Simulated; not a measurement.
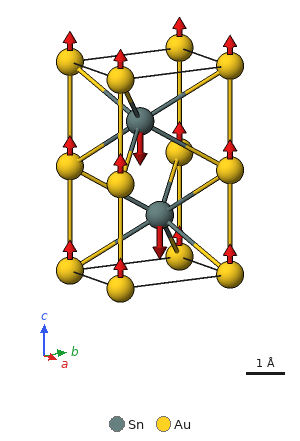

One vibrational mode of solid SnAu at the zone centre. The red arrows are the displacements of the atoms (eigenvector over the root of the mass), of arbitrary overall length and sign. Style: ball-and-stick. Shown: the cell of the calculation, slightly off an axis.

The calculation used DFT PBE, scalar-relativistic, plane waves, PAW. Set-up: plane-wave cutoff 420 eV; k-point mesh 12 × 12 × 8; occupations fermi dirac; smearing width 0.15 eV; no spin polarisation.

The frequencies depend somewhat on the k-mesh and the smearing.

Q: Describe the mode and give its frequency.

A: This is the A₂u mode at 80 cm⁻¹, optical level 2 of 6, counted from below, infrared-active by symmetry. The Sn sublattice moves against the Au sublattice, along c; the kinetic energy is shared as Sn 62 %, Au 38 %. In this calculation the crystal has no gap, so free carriers would screen its infrared response.

Timing: the PBE phonon run behind this needed 5.2 min of wall time on 2 threads of Arm Neoverse V2, with a peak memory of 3.5 GiB. The host was shared, so the time is rough. The program was a development build.
